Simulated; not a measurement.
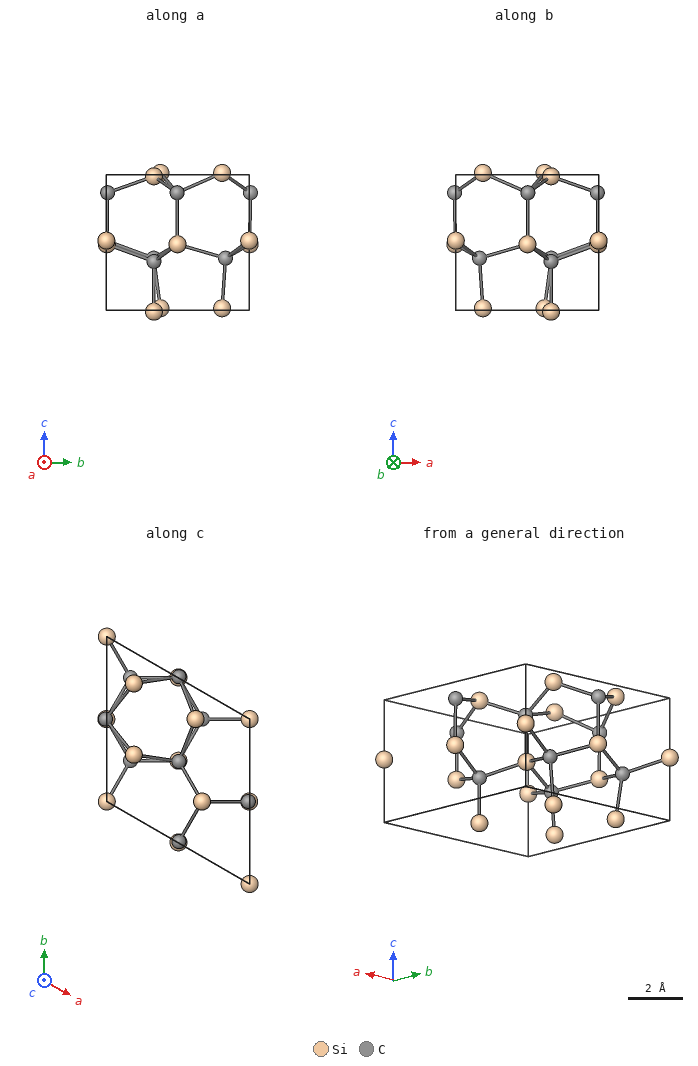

Structure drawing (ball-and-stick), viewed along the a axis, along the b axis, along the c axis and from a general direction. The edges of the conventional unit cell are marked.

Unit-cell dimensions: a = 6.184 Å, b = 6.184 Å, c = 5.074 Å, α = 90.00°, β = 90.00°, γ = 120.00°.

Formula?

Si8C7. The cell holds 8 Si, 7 C, counting shared atoms by their share.

Identify the space group.

P3m1 (No. 156).

What does the coordination shell of C look like?

Each C has four Si in a distorted tetrahedral arrangement at about 1.8 to 1.9 Å.

Describe the bonded network.

The bonds build a three-dimensional framework.

The structure was taken from a structure listed in the Materials Project, repeated into a supercell with a point defect put in. The atoms were relaxed in a fixed cell with DFT PBE, scalar-relativistic, plane waves, PAW.

Time and hardware: the PBE relaxation behind this (15 atoms in its input) took 2.7 s of wall time on 4 threads of Arm Neoverse V1, with a peak memory of 0.32 GiB. The host was shared, and the program was a development build.
